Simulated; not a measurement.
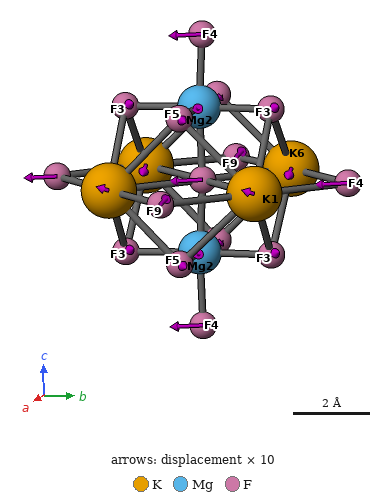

A relaxation of solid KMgF3 (built on the database structure type). The starting structure is drawn; purple arrows show the displacements (the part carried along by the change of the cell is left out), magnified 10 times.

A ball-and-stick model of the atoms within 4.2 Å of the atom that moves most (axes of the cell of the calculation), seen slightly off an axis.

Case: shaken.

Method: DFT, PBEsol, plane waves, PAW.

Input
```yaml
crystal:
  lattice:
    - [7.9286066242, -0.0122673288, 0.0644381874]
    - [-0.0061336644, 3.9879530244, 0.0378864803]
    - [0.0322190937, 0.0378864803, 3.927620438]
  atoms:
    - { symbol: K, position: [0.2486428433, 0.5059216595, 0.5030620982] }
    - { symbol: Mg, position: [0.0058284878, 0.0022530473, 0.0107387249] }
    - { symbol: F, position: [-0.0030908049, 0.4899751209, 0.0025160309] }
    - { symbol: F, position: [0.0003528379, 0.0210499544, 0.5080692583] }
    - { symbol: F, position: [0.2469815833, -0.009021893, 0.0076802365] }
    - { symbol: K, position: [0.7437447969, 0.4969238755, 0.5114146392] }
    - { symbol: Mg, position: [0.5039569034, -0.0181670787, 0.0052173375] }
    - { symbol: F, position: [0.5002091106, 0.4997065975, 0.0006772573] }
    - { symbol: F, position: [0.5080466422, -0.0048997103, 0.5025408015] }
    - { symbol: F, position: [0.7509818064, -0.0063942687, 0.0106379647] }
kpoints:
  mp_grid: { grid: [2, 4, 4] }
hamiltonian:
  xc: pbesol
scf:
  occupations: { method: fermi_dirac, width: 0.05 }
relax:
  f_tol: 0.01
  cell: {}
  max_steps: 120
```

Launched with:
```bash
dft run input.yaml --threads 2 --pin off --max-ram 2211MiB --backend cpu --events-out ev --progress --plain --runs-dir out
```

Which element moves most?

Answer. Fluorine: up to 0.093 Å, against 0.069 Å for magnesium.

Describe the change and its energy.

Answer. The energy falls by 13.1 meV per atom in 4 accepted moves (6 points after the start). Largest force component: 0.79 eV/Å at the start, 0.00058 eV/Å at the end. The pressure goes from 2.23 to 0.02 GPa. At 2 points the geometry stayed and the basis and grid were re-selected for the new cell (energy shift of 1.3 meV per atom at most each time). The largest move relative to the cell is that of F4, 0.093 Å along −b. Largest moves by element: F 0.093 Å, Mg 0.069 Å, K 0.058 Å. The drawn cell changes as follows: a 7.929 → 7.982 Å (+0.7 %), b 3.988 → 3.991 Å (+0.1 %), c 3.928 → 3.991 Å (+1.6 %), α 88.9° → 90.0°, β 89.1° → 90.0°, γ 90.2° → 90.0°; the volume changes by +2.4 %. Near-neighbour distances that change, for instance: K1–F5 2.718 → 2.822 Å, K6–F9 2.732 → 2.822 Å, F4–K6 2.912 → 2.822 Å, K1–Mg2 3.371 → 3.456 Å. Bond angles that change, for instance: F4–Mg2–F4 174.9° → 180.0°, Mg2–F4–Mg2 174.9° → 180.0°, Mg2–F3–Mg2 175.5° → 180.0°. The space group (tolerance 0.01 Å) goes from P1 (No. 1) to Pm-3m (No. 221).

Time and hardware: the PBEsol relaxation behind this (10 atoms in its input) needed 36 s on 2 threads of Arm Neoverse V2, with a peak memory of 0.38 GiB. The host was shared with other jobs. The program was a development build.
